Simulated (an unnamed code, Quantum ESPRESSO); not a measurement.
Misses of the computed equilibrium volume against measured values for 6 crystals, in order of the measured value (8.16 to 35.91 Å³/atom). Calculated with the unnamed code, Quantum ESPRESSO for static lattices; spin-orbit coupling is off unless named.

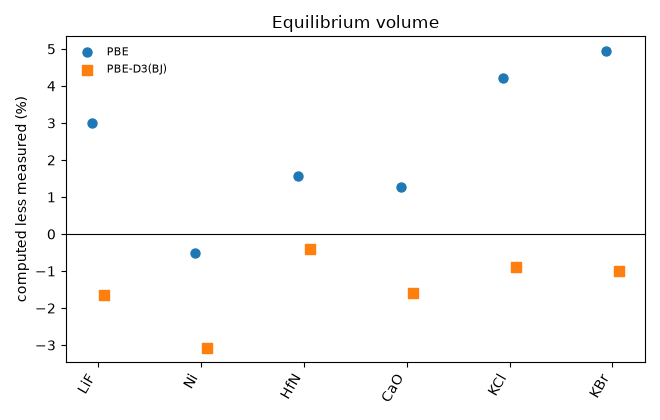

Question: Read the plot: how do the levels err?

Answer: PBE-D3(BJ) lies closest. Mean absolute errors: PBE-D3(BJ) 1.4, PBE 2.6 %; mean signed errors: PBE +2.4, PBE-D3(BJ) -1.4. The worst miss is PBE on KBr (+4.9). Measured values are compiled from printed reference works.

Hardware: one thread of various AMD EPYC, Arm Neoverse and Intel Xeon processors. Shared hosts; development build of the unnamed code. The version of Quantum ESPRESSO was 7.5.
